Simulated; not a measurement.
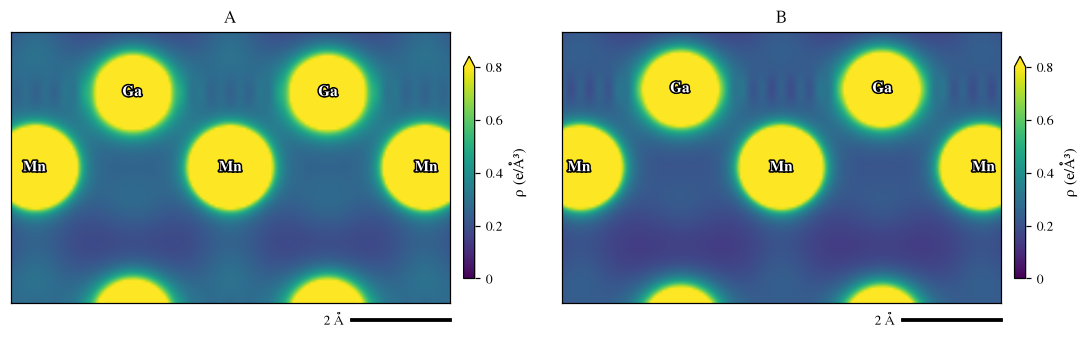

MnGa. The valence charge density (pseudo) of two cells that differ in size and shape, on the (110) plane of each (indices in the axes of the calculation cell), at one length scale and on one colour scale; one has 12.2 and the other 13.9 Å³ an atom.

Computed with an electronic-structure code, DFT PBEsol, scalar-relativistic, plane waves, PAW.

The density is the valence pseudo-density of a PAW calculation; it isn't the true density close to the nuclei.

Q: Which panel shows the smaller cell, and what does the compression change?

A: Panel A is the smaller cell, by 12 % in volume. From the larger cell to the smaller, the shortest Mn–Ga contact goes from 2.62 to 2.52 Å, and the density at its midpoint from 0.29 to 0.34 e/Å³; the pressure goes from −9 to 4.9 GPa; the largest moment (Mn) goes from 2.3 to 1.6 μB.

Of two timed runs behind this (PBEsol fixed-volume relaxation; inputs of 2 atoms), the shorter needed 98 s of wall time and the longer 1.8 min, on one thread of Arm Neoverse V2. The hosts were shared, and the program was a development build.
